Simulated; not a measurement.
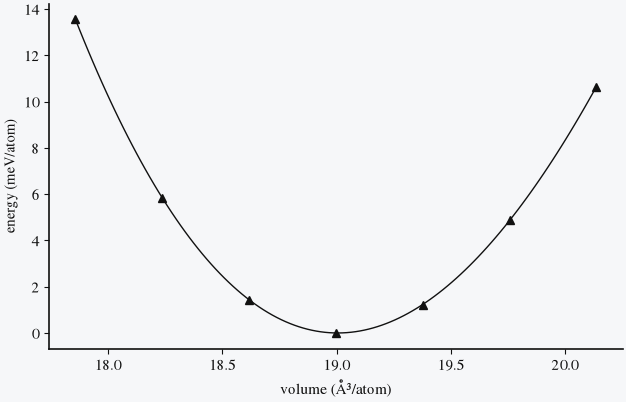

The figure shows the energy against volume.

Calculation: plane-wave DFT, no spin polarisation; energies at scaled volumes of the given cell, shape and fractions fixed, counted from the fit's minimum, third-order Birch-Murnaghan fit. Level: PBE.

For which of these solids was it computed?
A. ZnCu, Pm-3m (No. 221)
B. SrGaSiH, P3m1 (No. 156)
C. MgS, P6_3mc (No. 186)
D. BaO, Fm-3m (No. 225)

B, SrGaSiH: energy from 0.00 meV/atom to 13.56 meV/atom, V0 19 Å³/atom, B0 56.1 GPa. The others give: MgS, energy from 0.01 meV/atom to 27.28 meV/atom, V0 23.1 Å³/atom, B0 55.3 GPa; BaO, energy from −0.02 meV/atom to 52.84 meV/atom, V0 21.64 Å³/atom, B0 68.9 GPa; ZnCu, energy from 0.01 meV/atom to 34.81 meV/atom, V0 13.05 Å³/atom, B0 114 GPa.

For MgS, limits of the calculation: shape and atomic fractions are frozen while scaling, which makes layered, chain and framework solids too stiff.

For SrGaSiH, limits of the calculation: shape and atomic fractions are frozen while scaling, which makes layered, chain and framework solids too stiff.

Time and hardware: 4 timed runs behind this (PBE equation of state; inputs of 2 to 4 atoms) needed 5.2 to 26 s of wall time each, on 1 to 2 threads of Arm Neoverse V1 or Intel Xeon at 2.3 GHz. The hosts were shared with other jobs. The program was a development build.
